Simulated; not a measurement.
Cu8Se3O

The calculation's input:

```
crystal:
  lattice:
    - [-5.0360042636, 5.0360042636, 0.0]
    - [0.0, 5.0360042636, -5.0360042636]
    - [-5.0360042636, 0.0, -5.0360042636]
  atoms:
    - { symbol: Cu, position: [0.625, 0.625, 0.125] }
    - { symbol: Cu, position: [0.125, 0.125, 0.625] }
    - { symbol: Cu, position: [0.125, 0.625, 0.625] }
    - { symbol: Cu, position: [0.625, 0.125, 0.125] }
    - { symbol: Cu, position: [0.625, 0.125, 0.625] }
    - { symbol: Cu, position: [0.125, 0.625, 0.125] }
    - { symbol: Cu, position: [0.625, 0.625, 0.625] }
    - { symbol: Cu, position: [0.125, 0.125, 0.125] }
    - { symbol: Se, position: [0.0, 0.0, 0.0] }
    - { symbol: Se, position: [0.5, 0.5, 0.5] }
    - { symbol: Se, position: [0.75, 0.75, 0.75] }
    - { symbol: O, position: [0.25, 0.25, 0.25] }
basis:
  ecutwfc: 420
kpoints:
  mp_grid: { grid: [6, 6, 6] }
hamiltonian:
  xc: pbe
  hubbard: { sites: [{ species: Cu, l: d, u_eff: 4.0 }] }
scf:
  occupations: { method: gaussian, width: 0.02 }
output:
  forces: true
  stress: true
  eigenvalues: true
  write_density: true
  write_potential: true
  elf: true
  volumetric_format: npy
relax:
  adjacent_minimum: "off"
  f_tol: 0.015
  max_steps: 60
  cell: { stress_tol: 0.15 }
```

Launched as:

```sh
dft run input.yaml --threads 2 --pin off --max-ram 5120MiB --backend cpu --events-out ev --progress --plain --runs-dir out
```

Below, planes, directions and counts refer to the conventional cell (a = 10.12 Å, b = 10.12 Å, c = 10.12 Å, α = 90.00°, β = 90.00°, γ = 90.00°).

The fields are those of the run's last geometry, not of the input's.

Space group F-43m; computed without spin polarisation; Hubbard U of 4 eV on Cu d only.

The calculation used an electronic-structure code, DFT PBE+U, scalar-relativistic, plane waves, PAW.

**What will maps of the valence pseudo-density and electron localisation function show?**

Cu–O (1.97 Å): the density is about 0.6 e/Å³ at the midpoint; the ELF peaks at about 0.85 in the valence shell of O, 0.6 Å from its nucleus, and is about 0.20 at the midpoint; no localised pair shows between them.
Cu–Se (2.19 Å): the density is about 0.71 e/Å³ at the midpoint; the ELF is about 0.55 at the midpoint.
Cu–Se (2.41 Å): ρ is about 0.49 e/Å³ halfway; the ELF is about 0.55 at the midpoint.

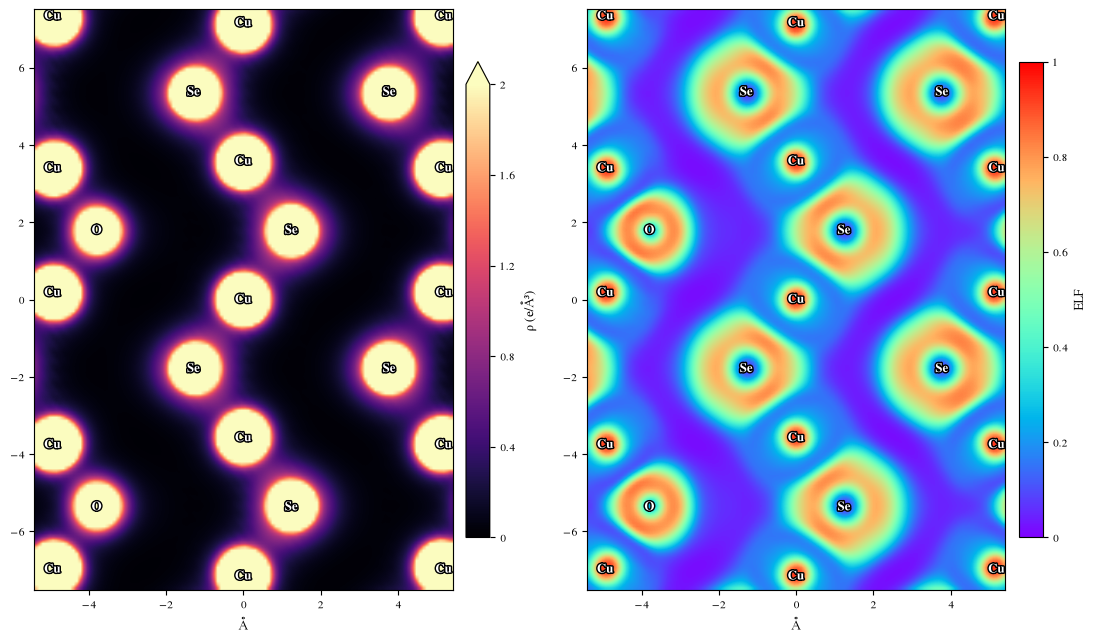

Computed valence pseudo-density and electron localisation function on the (011) plane of the conventional cell, in this order. 

The density is the valence pseudo-density of a PAW calculation; it isn't the true density close to the nuclei.

Timing: a run of the PBE+U cell relaxation behind this (12 atoms in its input) needed 4.5 min (wall time) on 2 threads of Arm Neoverse V1, with a peak memory of 1 GiB. The host was shared, so the time is rough. The program was a development build.
